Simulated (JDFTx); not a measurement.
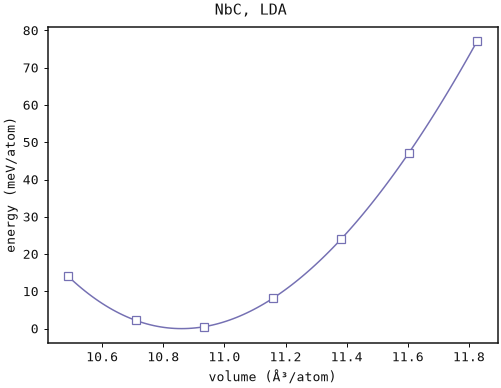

The picture above shows the energy against volume for NbC, space group Fm-3m (No. 225).

Structure:
```
CELL_PARAMETERS angstrom
0.00000 2.23455 2.23455
2.23455 0.00000 2.23455
2.23455 2.23455 0.00000
ATOMIC_POSITIONS crystal
Nb 0.00000 0.00000 0.00000
C 0.50000 0.50000 0.50000
```

Computed with JDFTx 1.7.0 (patched build): plane-wave DFT, no spin polarisation; energies at scaled volumes of the given cell, shape and fractions fixed, counted from the fit's minimum, third-order Birch-Murnaghan fit. Level: LDA.

```json
{"setting": "k mesh", "value": "10×10×10"}
{"setting": "occupations", "value": "Fermi–Dirac"}
{"setting": "smearing width", "value": "0.05 eV"}
{"setting": "potentials", "value": "PseudoDojo SR LDA 0.4.1 standard"}
{"setting": "wave cutoff", "value": "1116 eV"}
{"setting": "density cutoff", "value": "8925 eV"}
```

> How stiff is the solid, and where is its volume at rest?

A third-order Birch–Murnaghan fit gives V0 = 10.86 Å³/atom, B0 = 333 GPa and B′ = 4.2.
